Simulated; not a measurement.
## What a change does: band-structure calculation on NbN

System: NbN (2 atoms in the cell).
Method of run 1: DFT PBE, scalar-relativistic, plane waves, PAW, no spin polarisation.

The structure derives from an entry of the Crystallography Open Database. Text and figures count atoms from 1; the logs count them from 0 in places.

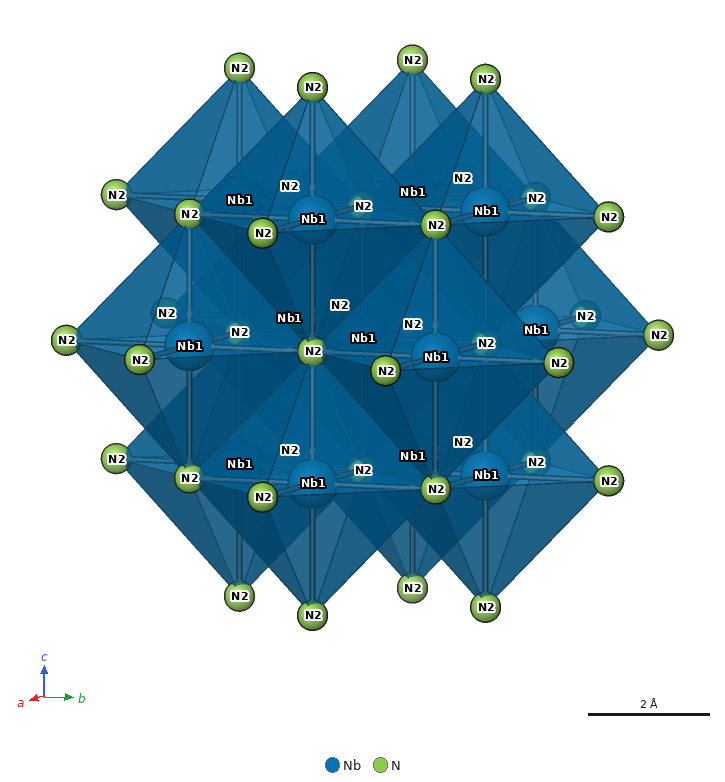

The input geometry (polyhedral view of the cell 4 times as large as that of the calculation, set on its symmetry axes, seen slightly off an axis; polyhedra are completed across the faces of the cell; atoms are numbered from 1 in the order of the input).

**The input, run 1**
```yaml
crystal:
  lattice:
    - [0.0, 2.2107715326, 2.2107715326]
    - [2.2107715326, 0.0, 2.2107715326]
    - [2.2107715326, 2.2107715326, 0.0]
  atoms:
    - { symbol: Nb, position: [0.5, 0.5, 0.5] }
    - { symbol: "N", position: [0.0, 0.0, 0.0] }
basis:
  ecutwfc: 420
kpoints:
  mp_grid: { grid: [16, 16, 16] }
  band_path:
    path:
      - [[0.0, 0.0, 0.0], [0.5, 0.0, 0.5], [0.625, 0.25, 0.625]]
      - [[0.375, 0.375, 0.75], [0.0, 0.0, 0.0], [0.5, 0.5, 0.5], [0.5, 0.25, 0.75], [0.5, 0.0, 0.5]]
    npoints: 14
hamiltonian:
  xc: pbe
scf:
  occupations: { method: gaussian, width: 0.1 }
  n_extra_bands: 6
output:
  forces: true
  stress: true
  eigenvalues: true
  populations: true
  dos: { projected: true, de: 0.02, nscf_kmesh: { grid: [24, 24, 24] } }
  bader: true
  write_density: true
  write_potential: true
  elf: true
  volumetric_format: npy
```

Command:
```bash
dft run input.yaml --threads 1 --pin off --max-ram 2560MiB --backend cpu --events-out ev --progress --plain --runs-dir out
```

Hardware: 1 thread of Arm Neoverse V1, 24 GiB of memory available, shared host.

**Output, shortened to warnings, some set-up lines, iterations and results (run 1)**
```
Basis set: ecut = 420 eV, 411 PW (Γ), exchange–correlation on 48×48×48 points (8 copies of the dense FFT grid, shifted against one another)
Symmetry: 48 space group operations
k-points: 145 of 4096
Initial density: superposition of atomic densities (neutral atoms: chi_scale 0, normalization atom), corrected by the library's trained network
[...]
SCF iter   1: F=—  HF=-4938.210705 eV  |F-HF|=—  |Δ(HF+E_count)|=         —  Δρ=2.09e-3  dr2=4.36e-4  ethr=1.77e-3  ⟨swp⟩=5.0  Hψ=11230  notcnv=0
SCF iter   2: F=—  HF=-4938.210652 eV  |F-HF|=—  |Δ(HF+E_count)|=   5.32e-5  Δρ=1.24e-3  dr2=1.70e-4  ethr=2.42e-6  ⟨swp⟩=2.5  Hψ=4372  notcnv=0
SCF iter   3: F=—  HF=-4938.210736 eV  |F-HF|=—  |Δ(HF+E_count)|=   8.36e-5  Δρ=1.82e-4  dr2=6.35e-6  ethr=9.42e-7  ⟨swp⟩=2.5  Hψ=2595  notcnv=0
SCF iter   4: F=—  HF=-4938.210732 eV  |F-HF|=—  |Δ(HF+E_count)|=   3.38e-6  Δρ=4.41e-5  dr2=8.58e-8  ethr=3.53e-8  ⟨swp⟩=2.1  Hψ=3184  notcnv=0
SCF iter   5: F=-4938.210733 eV  HF=-4938.210733 eV  |F-HF|=1.13e-9  |Δ(HF+E_count)|=   2.99e-7  Δρ=7.76e-6  dr2=6.11e-9  ethr=4.77e-10  ⟨swp⟩=2.8  Hψ=3291  notcnv=0
SCF iter   6: F=-4938.210733 eV  HF=-4938.210733 eV  |F-HF|=5.19e-10  |Δ(HF+E_count)|=   1.33e-9  Δρ=2.34e-6  dr2=6.82e-10  ethr=3.39e-11  ⟨swp⟩=6.4  Hψ=11461  notcnv=0
SCF 1 converged in 6 iterations: F = -4938.210733 eV  dr2 = 6.82e-10
NSCF: frozen V_eff on 86 k-points
NSCF: frozen V_eff on 413 k-points
SCF converged after 6 iterations
Free energy (F): -4938.210733 eV
Harris-Foulkes:  -4938.210733 eV  (|F-HF|=5.19e-10)
Internal energy: -4938.204364 eV  (E = F + TS)
E sigma→0 (E₀):  -4938.207548 eV
Entropy (-TS):   -0.006369 eV (-3.185 meV/atom)
Fermi energy:    20.173504 eV
--- Per-component energies (eV) ---
  E_band       = -16.921233
  E_kinetic    = 527.488510
  E_local      = -735.593606  (includes V_loc(G=0)·N_el)
  E_nonlocal   = 163.719511
  E_hartree    = 222.141913
  E_xc         = -236.933898
  E_vxc        = -291.214133  (∫ρ·V_xc dr)
  E_paw        = -3199.988039  (= ΣΔE_a)
  E_vpaw       = -125.604838  (= ΣTr[D̂ρ^β])
  E_aug_tail   = 0.000087  (compensation charges beyond the density's cutoff)
  E_ewald      = -1679.038842
  E_smearing   = -0.006369  (= −TS)
  E_closure    = 0.000000  (closes the sum)
  Σ components = -4938.210733   (vs F -4938.210733, Δ=0.00e0)
--- Forces (eV/Å), atoms counted from 1 ---
  atom   1  Nb     0.00000000     0.00000000     0.00000000
  atom   2  N     -0.00000000     0.00000000     0.00000000
  max |Σ_I F_I| component: 2.77e-29 eV/Å
--- Stress (GPa, compression-positive) ---
        0.001265      -0.000000       0.000000
       -0.000000       0.001265       0.000000
        0.000000      -0.000000       0.001265
  P = ⅓ Tr σ = 0.0013 GPa (0.013 kbar)
--- Löwdin populations: 2 sites ---
  site symbol       q [e]
     0     Nb     12.2985
     1      N      5.6358
  spilling = 0.003648 (of n_electrons = 18.000000)
--- Bader charges: 2 sites ---
  site symbol  charge [e]  shift [e]
     0     Nb      1.7581     0.0011
     1      N     -1.7581     0.0011
  estimated error of the sums over rays = 4.0e-4 e
```

The input of run 2 differs as follows (lines with − go, lines with + come):
```diff
-  xc: pbe
+  xc: lda
```

What does this change do to the results?

The total energies belong to different methods, so their difference says nothing on which is more stable or more accurate. The pressure goes from 0.00 to −14.27 GPa. The functional changes from PBE to LDA. Along LDA, PBEsol, PBE and RPBE the binding weakens and the preferred volume grows, so the same cell is under more pressure with the later ones. The number of SCF iterations is the same.

**Output, shortened to warnings, some set-up lines, iterations and results (run 2)**
```
Basis set: ecut = 420 eV, 411 PW (Γ)
Symmetry: 48 space group operations
k-points: 145 of 4096
Initial density: superposition of atomic densities (neutral atoms: chi_scale 0, normalization atom), corrected by the library's trained network
[...]
SCF iter   1: F=—  HF=-4818.873369 eV  |F-HF|=—  |Δ(HF+E_count)|=         —  Δρ=9.10e-3  dr2=1.43e-2  ethr=1.77e-3  ⟨swp⟩=5.0  Hψ=11454  notcnv=0
SCF iter   2: F=—  HF=-4818.871559 eV  |F-HF|=—  |Δ(HF+E_count)|=   1.81e-3  Δρ=5.98e-3  dr2=7.29e-3  ethr=7.97e-5  ⟨swp⟩=1.0  Hψ=3335  notcnv=0
SCF iter   3: F=—  HF=-4818.869982 eV  |F-HF|=—  |Δ(HF+E_count)|=   1.58e-3  Δρ=8.94e-4  dr2=7.25e-5  ethr=4.05e-5  ⟨swp⟩=1.7  Hψ=2279  notcnv=0
SCF iter   4: F=—  HF=-4818.869957 eV  |F-HF|=—  |Δ(HF+E_count)|=   2.47e-5  Δρ=1.96e-4  dr2=8.07e-6  ethr=4.03e-7  ⟨swp⟩=2.0  Hψ=3325  notcnv=0
SCF iter   5: F=—  HF=-4818.869954 eV  |F-HF|=—  |Δ(HF+E_count)|=   3.10e-6  Δρ=3.38e-5  dr2=1.15e-7  ethr=4.49e-8  ⟨swp⟩=2.1  Hψ=3139  notcnv=0
SCF iter   6: F=-4818.869954 eV  HF=-4818.869954 eV  |F-HF|=1.97e-10  |Δ(HF+E_count)|=   4.01e-8  Δρ=2.47e-6  dr2=2.67e-10  ethr=5.56e-10  ⟨swp⟩=9.6  Hψ=13199  notcnv=0
SCF 1 converged in 6 iterations: F = -4818.869954 eV  dr2 = 2.67e-10
NSCF: frozen V_eff on 86 k-points
NSCF: frozen V_eff on 413 k-points
SCF converged after 6 iterations
Free energy (F): -4818.869954 eV
Harris-Foulkes:  -4818.869954 eV  (|F-HF|=1.97e-10)
Internal energy: -4818.863626 eV  (E = F + TS)
E sigma→0 (E₀):  -4818.866790 eV
Entropy (-TS):   -0.006329 eV (-3.164 meV/atom)
Fermi energy:    19.863618 eV
--- Per-component energies (eV) ---
  E_band       = -21.072223
  E_kinetic    = 526.917445
  E_local      = -741.077179  (includes V_loc(G=0)·N_el)
  E_nonlocal   = 169.510545
  E_hartree    = 221.782197
  E_xc         = -234.974973
  E_vxc        = -290.061941  (∫ρ·V_xc dr)
  E_paw        = -3082.488640  (= ΣΔE_a)
  E_vpaw       = -129.925715  (= ΣTr[D̂ρ^β])
  E_aug_tail   = 0.000082  (compensation charges beyond the density's cutoff)
  E_ewald      = -1679.038842
  E_core_change = 0.505738  (= ΣΔE_core)
  E_smearing   = -0.006329  (= −TS)
  E_closure    = 0.000000  (closes the sum)
  Σ components = -4818.869954   (vs F -4818.869954, Δ=0.00e0)
--- Forces (eV/Å), atoms counted from 1 ---
  atom   1  Nb     0.00000000     0.00000000     0.00000000
  atom   2  N     -0.00000000     0.00000000     0.00000000
  max |Σ_I F_I| component: 2.57e-29 eV/Å
--- Stress (GPa, compression-positive) ---
      -14.274744      -0.000000       0.000000
       -0.000000     -14.274744      -0.000000
        0.000000       0.000000     -14.274744
  P = ⅓ Tr σ = -14.2747 GPa (-142.747 kbar)
--- Löwdin populations: 2 sites ---
  site symbol       q [e]
     0     Nb     12.3178
     1      N      5.6154
  spilling = 0.003713 (of n_electrons = 18.000000)
--- Bader charges: 2 sites ---
  site symbol  charge [e]  shift [e]
     0     Nb      1.7217     0.0012
     1      N     -1.7217     0.0012
  estimated error of the sums over rays = 4.2e-4 e
```

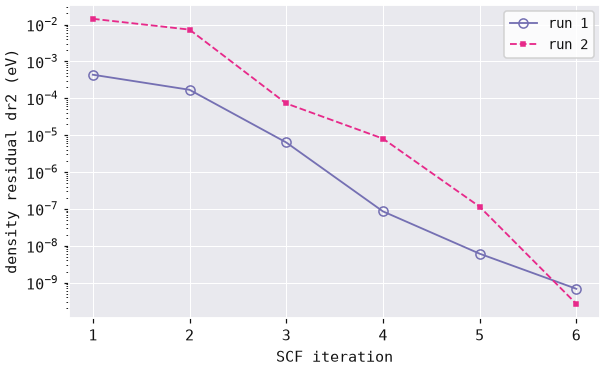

Convergence of the two runs: density residual dr2 against the SCF iteration. Run 1 takes 6 iterations in all, and run 2 takes 6.

**The two runs side by side**

| quantity | run 1 | run 2 |
| --- | --- | --- |
| outcome | converged | converged |
| free energy per atom (eV) | −2469.1054 | −2409.4350 |
| energy per atom, smearing taken to zero (eV) | −2469.1038 | −2409.4334 |
| gap on the mesh (eV) | 0.00 | 0.00 |
| pressure (GPa) | 0.00 | −14.27 |
| largest force (eV/Å) | 0.000 | 0.000 |
| SCF iterations | 6 | 6 |
| irreducible k-points | 145 | 145 |
| plane waves at Γ | 411 | 411 |
| wall time (shared host) | 17 s | 17 s |

For run 2: The cell is under a tension of 14.3 GPa at this level, so it is not at its volume of zero pressure.
